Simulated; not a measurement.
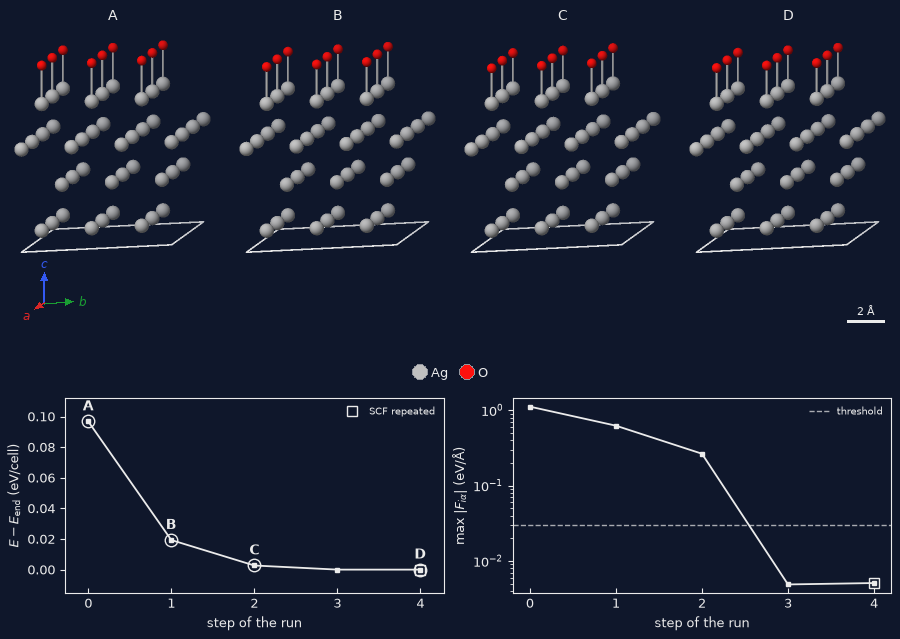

Frames of a constrained relaxation of a slab of composition Ag4O (cut from the Fm-3m phase), marked on the history of the run. A ball-and-stick model of the 3 × 3 repeat of the cell, outlined in the plane, without the vacuum, seen slightly off an axis.

Case: O put at a top Ag site. The slab is the (1 1 1) face of Ag with O on it. 2 atoms are held fixed.

Method: DFT PBEsol, scalar-relativistic, plane waves, PAW. (plane-wave cutoff 420 eV; k-point mesh 12 × 12 × 1; occupations gaussian; smearing width 0.1 eV; no spin polarisation; dipole correction; atoms relaxed in a fixed cell; force threshold 0.03 eV/Å; at most 70 steps)

### Describe the path.

After 3 accepted moves (4 points after the start) the energy has fallen by 96.8 meV per cell of the calculation. The largest force component left free by the constraints goes from 1.1 to 0.0051 eV/Å. 1 step only repeated the SCF at the same geometry. The largest move is that of the O atom, 0.13 Å along the normal (−c). Largest moves by element: O 0.13 Å, Ag 0.02 Å. The lattice vectors keep their values. Among the contacts that change: Ag–O 2.120 → 1.969 Å, Ag–Ag 2.838 → 2.854 Å. From step 0 to 1: the O atom moves most (0.08 Å), energy −77.5 meV per cell of the calculation. From step 1 to 2: the O atom moves most (0.08 Å), energy −16.6 meV per cell of the calculation. From step 2 to 4: the O atom moves most (0.02 Å), energy −2.7 meV per cell of the calculation.

Limits of the set-up: the periodic images lie only 2.9 Å apart, so the values are limited by the cell's size.

Run time: the PBEsol relaxation behind this (5 atoms in its input) needed 50 s on 2 threads of Arm Neoverse V1, with a peak memory of 0.48 GiB. Command: `dft run input.yaml --threads 2 --pin off --max-ram 5120MiB --backend cpu --events-out ev --progress --plain --runs-dir out`. The host was shared with other jobs. The program was a development build.
